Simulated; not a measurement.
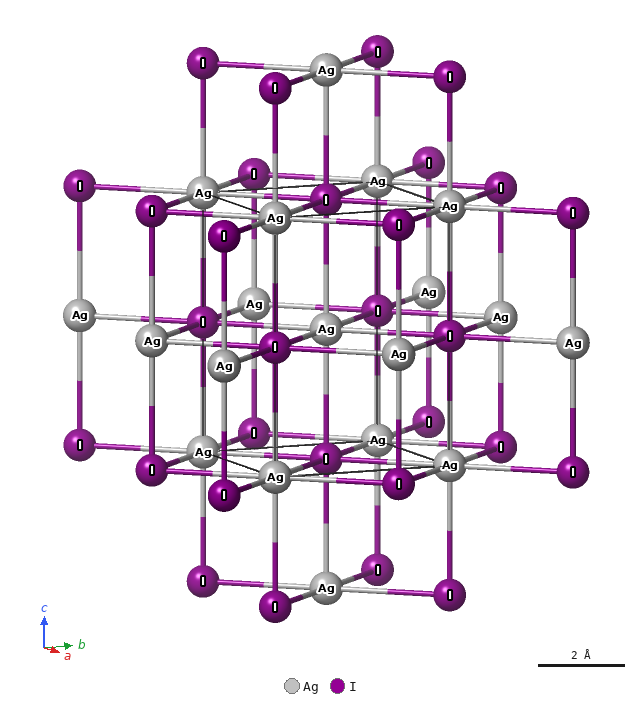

An orthographic ball-and-stick view of the structure, slightly off an axis. One conventional unit cell is framed, with atoms on its boundary repeated. Bonded atoms from the next cells complete the picture.

AgI, space group Immm (No. 71), a = 4.217 Å, b = 4.445 Å, c = 6.125 Å, α = 90.00°, β = 90.00°, γ = 90.00°. Source of the structure: a structure listed in the Materials Project. The cell was then strained or its atoms displaced on purpose. The program was used for an electronic-structure calculation on it.

This one geometry was computed with an electronic-structure code (DFT, plane waves, PAW) at three levels of theory: HSE06, PBE and r2SCAN. It was relaxed with r2SCAN and then strained.

> How does the band gap change with the level of theory?

PBE: a gap of 0.64 eV, indirect; r2SCAN: a gap of 1.15 eV, indirect; HSE06: a gap of 1.77 eV, indirect.

> Collect the results in a table.

| level | cutoff (eV) | k-mesh of the run's cell | gap (eV) | pressure (GPa) |
| --- | --- | --- | --- | --- |
| HSE06 | 420 | 6×6×6 | 1.77 | 0.5 |
| PBE | 420 | 8×8×8 | 0.64 | 0.6 |
| r2SCAN | 500 | 8×8×8 | 1.15 | 0.0 |

Gaps are taken on the k-mesh or band path of each run.

Wall-clock times with 2 atoms in the input: PBE single point, 3.7 s; r2SCAN single point, 9.2 s; HSE06 single point, 1.8 min. They ran on 4 threads of Arm Neoverse N1. The times give a sense of scale, and aren't a controlled comparison. The hosts were shared, so the times are rough. The program was a development build.
